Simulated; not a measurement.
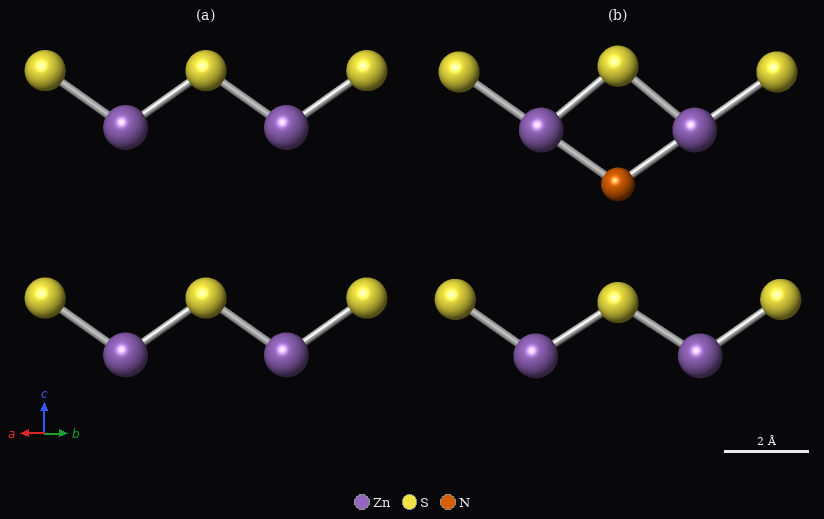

Left: perfect ZnS. Right: the same region with one point defect, after relaxing the atoms in a supercell of 32 sites. A ball-and-stick model of the atoms within 5.4 Å of one point, in a slice 3.4 Å thick across the line of sight, seen along [110].

The calculation used an electronic-structure code, DFT PBE, scalar-relativistic, plane waves, PAW. (plane-wave cutoff 420 eV; k-point mesh 2 × 2 × 2; occupations gaussian; smearing width 0.01 eV; mesh shifted by (0.5, 0.5, 0.5); collinear spin) The cell is small and the k-mesh coarse, so the numbers are rough. The axes drawn are those of the host's conventional cell.

What kind of defect was made?

Answer. An extra nitrogen atom is put between the host's atoms (an interstitial).

The charge state of the cell is 0.

How does the lattice respond?

Answer. The N atom starts with 4 Zn at 2.36 Å, 6 S at 2.72 Å around its place and ends with 4 Zn at 2.25 Å. Of the host's atoms, a zinc atom moves furthest from its site, by 0.11 Å. The cell's net moment is 3.00 μB.

Wall times, where recorded: PBE single point (32 atoms), 16 s on 4 threads of Arm Neoverse V1; PBE relaxation (33 atoms), 2.2 min on 4 threads of virtual AMD Turin (Zen 5). The times give a sense of scale, and aren't a controlled comparison. The machines were shared with other jobs. The program was a development build.
